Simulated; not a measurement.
# Band-structure calculation of Si3N4

Si3N4 (14 atoms in the cell), computed with DFT PBE, scalar-relativistic, plane waves, PAW, no spin polarisation.

The structure derives from a Materials Project entry.

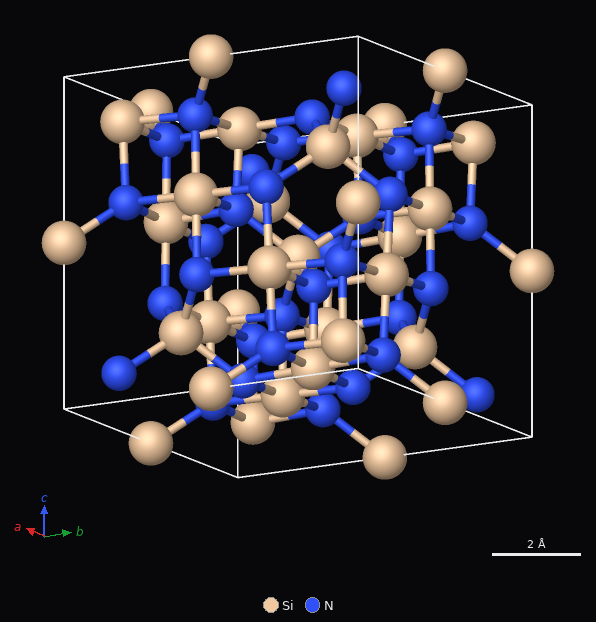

The structure as given in the input (ball-and-stick view of the cell 4 times as large as that of the calculation, set on its symmetry axes, seen at an oblique angle). An atom can appear more than once, as a periodic image. Near neighbours in the periodic cell (some may lie outside the picture): Si has 6 N at 1.89 Å; Si has 4 N at 1.79 Å; N has 4 Si at 1.79 to 1.89 Å.

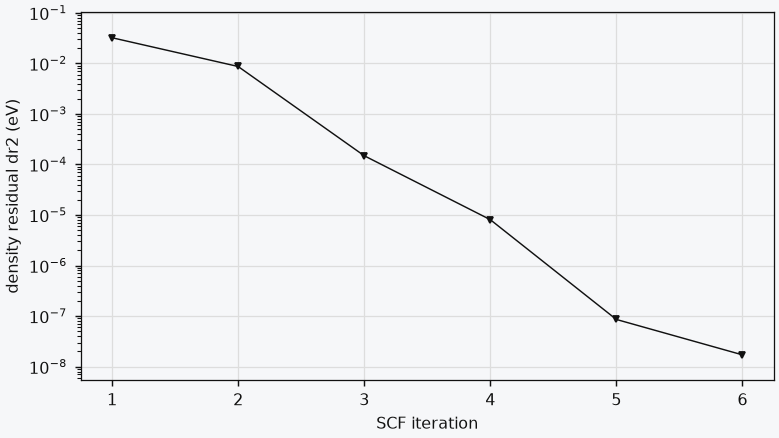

Convergence of the self-consistent field: density residual dr2 against the SCF iteration. The residual falls at every step.

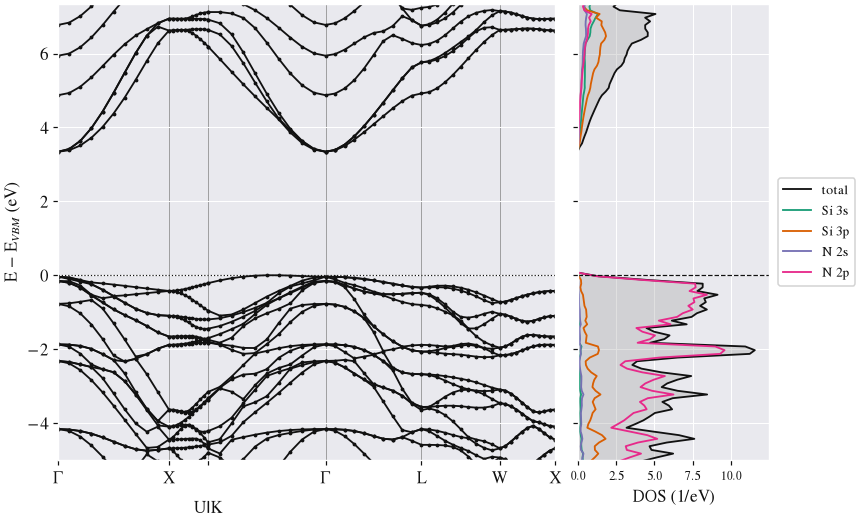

Band structure along Γ–X–U|K–Γ–L–W–X and density of states (projected on Löwdin-orthogonalised atomic shells), with energies from the valence-band top. There is a gap of 3.34 eV on this path.

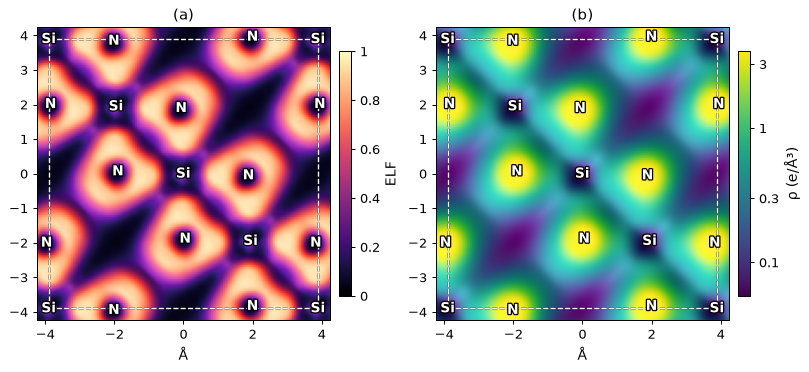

(a) electron localisation function; (b) valence pseudo-density on the (010) plane of the conventional cell. Away from the nuclei the density in this plane falls to 0.06 e/Å³ at its lowest. The plotted fields are those of the smooth pseudo-waves, so they aren't physical inside the PAW spheres.

The input and output of the run follow.

Input file:
```yaml
crystal:
  lattice:
    - [0.0, 3.8946186242, 3.8946186242]
    - [3.8946186242, 0.0, 3.8946186242]
    - [3.8946186242, 3.8946186242, 0.0]
  atoms:
    - { symbol: Si, position: [0.125, 0.125, 0.625] }
    - { symbol: Si, position: [0.125, 0.625, 0.125] }
    - { symbol: Si, position: [0.625, 0.125, 0.125] }
    - { symbol: Si, position: [0.125, 0.125, 0.125] }
    - { symbol: Si, position: [0.75, 0.75, 0.75] }
    - { symbol: Si, position: [0.5, 0.5, 0.5] }
    - { symbol: "N", position: [0.3675422895, 0.3675422895, 0.3675422895] }
    - { symbol: "N", position: [0.3526268684, 0.8824577105, 0.8824577105] }
    - { symbol: "N", position: [0.8824577105, 0.8824577105, 0.3526268684] }
    - { symbol: "N", position: [0.8824577105, 0.3526268684, 0.8824577105] }
    - { symbol: "N", position: [0.3675422895, 0.3675422895, 0.8973731316] }
    - { symbol: "N", position: [0.3675422895, 0.8973731316, 0.3675422895] }
    - { symbol: "N", position: [0.8824577105, 0.8824577105, 0.8824577105] }
    - { symbol: "N", position: [0.8973731316, 0.3675422895, 0.3675422895] }
basis:
  ecutwfc: 420
kpoints:
  mp_grid: { grid: [6, 6, 6] }
  band_path:
    path:
      - [[0.0, 0.0, 0.0], [0.5, 0.0, 0.5], [0.625, 0.25, 0.625]]
      - [[0.375, 0.375, 0.75], [0.0, 0.0, 0.0], [0.5, 0.5, 0.5], [0.5, 0.25, 0.75], [0.5, 0.0, 0.5]]
    npoints: 10
hamiltonian:
  xc: pbe
scf:
  occupations: { method: gaussian, width: 0.02 }
  n_extra_bands: 35
output:
  forces: true
  stress: true
  eigenvalues: true
  populations: true
  dos: { projected: true, de: 0.02, nscf_kmesh: { grid: [9, 9, 9] } }
  bader: false
  write_density: true
  write_potential: true
  elf: true
  volumetric_format: npy
```

Launched with:
```bash
dft run input.yaml --threads 4 --pin off --max-ram 10240MiB --backend cpu --events-out ev --progress --plain --runs-dir out
```

What the program printed:
```
scf.n_extra_bands = 35 over 32 filled bands (N_el = 64.0): the run solves 67 bands
Engine: dft, x86_64-unknown-linux-gnu
Pseudopotentials: kind: paw
Pseudopotential: Si, paw, valence charge 4, recommended cutoff 420 eV (normal), Si.paw
Pseudopotential: N, paw, valence charge 5, recommended cutoff 420 eV (normal), N.paw
Functional definition: PBE
  parameter kappa = 0.804
  parameter beta = 0.06672455060314922
  exchange = pbe_x(kappa = kappa, mu = beta*pi^2/3)
  correlation = pbe_c(beta = beta)
Crystal: 14 atoms, lattice volume = 118.148 Å³
Basis set: ecut = 420 eV, 2277 PW (Γ), exchange–correlation on 80×80×80 points (8 copies of the dense FFT grid, shifted against one another)
Bands: 67, of which v1, the nominal top of the filled ones, is band 32 counted from 1 (31 counted from 0)
Symmetry: 48 space group operations
Space group: Fd-3m (ITA 227), of the structure as read, at distance tolerance 4.9e-5 Å
k-points: 16 of 216
Non-local potential: Si, projectors of the file, l = 0: 2, l = 1: 2, l = 2: 2
Non-local potential: N, projectors of the file, l = 0: 2, l = 1: 2, l = 2: 1
PAW form: soft (Blöchl's): semilocal exchange-correlation on the pseudo side does not see the compensation charge
PAW one-centre angular grid: Si, 110 points (default); XC on 64 Gauss nodes
PAW one-centre angular grid: N, 110 points (default); XC on 64 Gauss nodes
Initial density: superposition of atomic densities (neutral atoms: chi_scale 0, normalization atom), corrected by the library's trained network
Initial wavefunctions: pseudopotential atomic-orbital guess
Functional: x = pbe(κ = 0.804, μ = 0.2195149727645171), c = pbe(β = 0.06672455060314922)
SCF iter   1: F=—  HF=-6899.809537 eV  |F-HF|=—  |Δ(HF+E_count)|=         —  Δρ=4.08e-3  dr2=3.22e-2  ethr=1.77e-3  ⟨swp⟩=5.9  Hψ=5286  notcnv=0  defer=82
preconditioner: auto → Resta (q_TF=auto, 2.463 Å⁻¹)  ε∞=3.2  [insulator: Δε(μ)=3.336 eV  Ē_g=18.281 eV  σ=0.020 eV  W_gap=1.00  n_scr=26 (ndim 8)  ℏωp=27.3 eV  f_vac=0.000  D(μ)=0.00/eV (n_scr^D=0)  ε∞_Penn≈3.2]
SCF iter   2: F=—  HF=-6899.802252 eV  |F-HF|=—  |Δ(HF+E_count)|=   7.28e-3  Δρ=1.98e-3  dr2=8.69e-3  ethr=5.02e-5  ⟨swp⟩=2.0  Hψ=1353  notcnv=0  defer=452
SCF iter   3: F=—  HF=-6899.800812 eV  |F-HF|=—  |Δ(HF+E_count)|=   1.44e-3  Δρ=3.51e-4  dr2=1.49e-4  ethr=1.36e-5  ⟨swp⟩=2.0  Hψ=1075  notcnv=0  defer=463
SCF iter   4: F=—  HF=-6899.800789 eV  |F-HF|=—  |Δ(HF+E_count)|=   2.27e-5  Δρ=1.20e-4  dr2=8.10e-6  ethr=2.33e-7  ⟨swp⟩=2.1  Hψ=1028  notcnv=0  defer=463
SCF iter   5: F=—  HF=-6899.800710 eV  |F-HF|=—  |Δ(HF+E_count)|=   7.96e-5  Δρ=1.12e-5  dr2=8.58e-8  ethr=1.27e-8  ⟨swp⟩=2.2  Hψ=1040  notcnv=0  defer=463
SCF iter   6: F=-6899.800710 eV  HF=-6899.800710 eV  |F-HF|=9.38e-9  |Δ(HF+E_count)|=   1.21e-7  Δρ=2.53e-6  dr2=1.71e-8  ethr=1.34e-10  ⟨swp⟩=12.8  Hψ=7809  notcnv=0
SCF 1 converged in 6 iterations: F = -6899.800710 eV  dr2 = 1.71e-8
  greatest PAW one-centre occupation: 0.789 electrons in one spin orbital (limit 2), on the N atom at site 12 (counted from 0), in its partial waves of l = 0
NSCF: frozen V_eff on 62 k-points
NSCF: frozen V_eff on 35 k-points
SCF converged after 6 iterations
Free energy (F): -6899.800710 eV
Harris-Foulkes:  -6899.800710 eV  (|F-HF|=9.38e-9)
Internal energy: -6899.800710 eV  (E = F + TS)
E sigma→0 (E₀):  -6899.800710 eV
Fermi energy:    12.640445 eV
--- Per-component energies (eV) ---
  E_band       = 270.749346
  E_kinetic    = 1360.229447
  E_local      = -1484.077621  (includes V_loc(G=0)·N_el)
  E_nonlocal   = 501.649309
  E_hartree    = 491.976639
  E_xc         = -831.423680
  E_vxc        = -919.179455  (∫ρ·V_xc dr)
  E_paw        = -4098.094776  (= ΣΔE_a)
  E_vpaw       = -171.823125  (= ΣTr[D̂ρ^β])
  E_aug_tail   = 0.000852  (compensation charges beyond the density's cutoff)
  E_ewald      = -2840.060881
  E_smearing   = -0.000000  (= −TS)
  E_closure    = 0.000000  (closes the sum)
  Σ components = -6899.800710   (vs F -6899.800710, Δ=0.00e0)
--- Forces (eV/Å), atoms counted from 1 ---
  atom   1  Si    -0.00000000     0.00000000     0.00000000
  atom   2  Si    -0.00000000     0.00000000     0.00000000
  atom   3  Si    -0.00000000     0.00000000    -0.00000000
  atom   4  Si    -0.00000000     0.00000000    -0.00000000
  atom   5  Si    -0.00000000    -0.00000000    -0.00000000
  atom   6  Si    -0.00000000    -0.00000000    -0.00000000
  atom   7  N     -0.00010170    -0.00010170    -0.00010170
  atom   8  N      0.00010170    -0.00010170    -0.00010170
  atom   9  N     -0.00010170    -0.00010170     0.00010170
  atom  10  N     -0.00010170     0.00010170    -0.00010170
  atom  11  N      0.00010170     0.00010170    -0.00010170
  atom  12  N      0.00010170    -0.00010170     0.00010170
  atom  13  N      0.00010170     0.00010170     0.00010170
  atom  14  N     -0.00010170     0.00010170     0.00010170
  max |Σ_I F_I| component: 1.03e-16 eV/Å
--- Stress (GPa, compression-positive) ---
        0.004174      -0.000000      -0.000000
       -0.000000       0.004174       0.000000
        0.000000       0.000000       0.004174
  P = ⅓ Tr σ = 0.0042 GPa (0.042 kbar)
--- Band table (eV; the first three rows and the last of 16) ---
  k-point 0: bands = ["-7.7858", "-4.5157", "-3.5963", "-3.5963", "-3.5963", "-2.6382", "-2.6382", "-2.6382", "0.5190", "1.5455", "2.1147", "2.1147", "2.1147", "3.7999", "3.7999", "6.8053", "6.8053", "6.8053", "8.6481", "8.6481", "8.6481", "9.0978", "9.0978", "9.0978", "10.1931", "10.1931", "10.8125", "10.8125", "10.8125", "10.9283", "10.9283", "10.9283", "14.3114", "14.3114", "14.3114", "15.8420", "16.9114", "17.7441", "18.4782", "18.4782", "18.7436", "18.7436", "18.7436", "20.5259", "20.5259", "20.5259", "22.2556", "22.2556", "22.2556", "22.4499", "22.4499", "23.4142", "23.4142", "23.4142", "24.7071", "25.6108", "25.6108", "25.6108", "26.7108", "27.3203", "27.3203", "27.3203", "27.3773", "27.3773", "29.0140", "29.0140", "29.0140"]
  k-point 1: bands = ["-7.6385", "-4.6911", "-3.9160", "-3.5694", "-3.5694", "-2.7497", "-2.7408", "-2.7408", "0.8842", "1.8509", "2.3148", "2.3148", "2.6930", "4.0546", "4.0546", "6.3167", "6.7358", "6.7358", "8.2520", "8.2520", "8.5409", "8.7314", "9.0047", "9.0047", "9.9364", "9.9364", "10.1915", "10.5781", "10.5781", "10.6744", "10.8871", "10.8871", "14.7030", "14.8147", "14.8147", "16.3475", "17.2986", "18.1974", "18.9080", "18.9080", "19.0289", "19.1835", "19.1835", "20.0450", "20.7765", "20.7765", "21.2538", "21.2538", "22.2610", "23.0387", "23.0387", "23.6876", "23.9179", "23.9179", "24.5715", "25.2230", "25.6381", "25.6381", "26.3501", "26.7746", "26.7746", "27.0952", "27.0952", "27.1946", "28.6346", "29.0930", "29.0930"]
  k-point 2: bands = ["-7.2197", "-5.4162", "-4.0841", "-3.4812", "-3.4812", "-3.0309", "-2.9729", "-2.9729", "1.6181", "2.5324", "2.8583", "2.8583", "4.0493", "4.4676", "4.4676", "5.5303", "6.5202", "6.5202", "7.2871", "7.8767", "7.8767", "8.5217", "8.5217", "8.5697", "8.9399", "9.2422", "9.2422", "10.3602", "10.4521", "10.4521", "10.7546", "10.7546", "15.4155", "15.8604", "15.8604", "17.4684", "17.6282", "18.6608", "18.6608", "18.8578", "19.7071", "20.0683", "20.4330", "20.4330", "21.0195", "21.0195", "21.8998", "21.8998", "22.0925", "23.6257", "23.6257", "23.6988", "24.3013", "24.3337", "24.3337", "24.8875", "24.9366", "24.9366", "25.3070", "25.9190", "25.9190", "26.5999", "26.5999", "26.9357", "27.7051", "28.1791", "28.1791"]
  k-point 15: bands = ["-6.0820", "-6.0820", "-4.7868", "-4.7868", "-3.3139", "-3.3139", "-2.6098", "-2.6098", "3.1907", "3.1907", "3.9297", "3.9297", "4.8242", "4.8242", "5.5196", "5.5196", "5.7883", "5.7883", "6.6406", "6.6406", "7.2988", "7.2988", "7.6098", "7.6098", "8.8949", "8.8949", "9.2465", "9.2465", "9.7657", "9.7657", "10.3674", "10.3674", "17.6332", "17.6332", "18.0180", "18.0180", "18.8447", "18.8447", "19.7009", "19.7009", "20.5624", "20.5624", "20.7567", "20.7567", "21.7174", "21.7174", "22.1979", "22.1979", "22.7516", "22.7516", "23.1643", "23.1643", "23.4931", "23.4931", "23.6074", "23.6074", "24.2547", "24.2547", "24.5567", "24.5567", "25.2922", "25.2922", "26.3140", "26.3140", "27.4528", "27.4528", "28.9465"]
--- Löwdin populations: 14 sites ---
  site symbol       q [e]
     0     Si      2.6808
     1     Si      2.6808
     2     Si      2.6808
     3     Si      2.6808
     4     Si      2.6370
     5     Si      2.6370
     6      N      5.8969
     7      N      5.8969
     8      N      5.8969
     9      N      5.8969
    10      N      5.8969
    11      N      5.8969
    12      N      5.8969
    13      N      5.8969
  spilling = 0.012925 (of n_electrons = 64.000000)
```

File populations.tsv:
```
# site	symbol	l	j	q
# orbitals = lowdin
# n_electrons = 64.000000
# spilling = 0.012925
0	Si	0_3S	-	0.794123
0	Si	1_3P	-	1.886711
1	Si	0_3S	-	0.794123
1	Si	1_3P	-	1.886711
2	Si	0_3S	-	0.794123
2	Si	1_3P	-	1.886711
3	Si	0_3S	-	0.794123
3	Si	1_3P	-	1.886711
4	Si	0_3S	-	0.860128
4	Si	1_3P	-	1.776825
5	Si	0_3S	-	0.860128
5	Si	1_3P	-	1.776825
6	N	0_2S	-	1.410565
6	N	1_2P	-	4.486381
7	N	0_2S	-	1.410565
7	N	1_2P	-	4.486381
8	N	0_2S	-	1.410565
8	N	1_2P	-	4.486381
9	N	0_2S	-	1.410565
9	N	1_2P	-	4.486381
10	N	0_2S	-	1.410565
10	N	1_2P	-	4.486381
11	N	0_2S	-	1.410565
11	N	1_2P	-	4.486381
12	N	0_2S	-	1.410565
12	N	1_2P	-	4.486381
13	N	0_2S	-	1.410565
13	N	1_2P	-	4.486381
```

Results in brief:

```tsv
quantity	value
outcome	converged
space group (tolerance 0.01 Å)	Fd-3m (227)
electrons treated	64
free energy	−6899.8007 eV
Fermi energy	12.640 eV
gap on the k-point mesh	3.34 eV
gap on the band path	3.34 eV
pressure	0.00 GPa
largest force (length of the vector)	under 0.001 eV/Å
hardware	4 threads of Intel Xeon @ 2.50GHz (Skylake/Cascade Lake), 189 GiB of memory available, shared host
wall time	18 s (CPU time 65 s)
peak memory	0.65 GiB
```
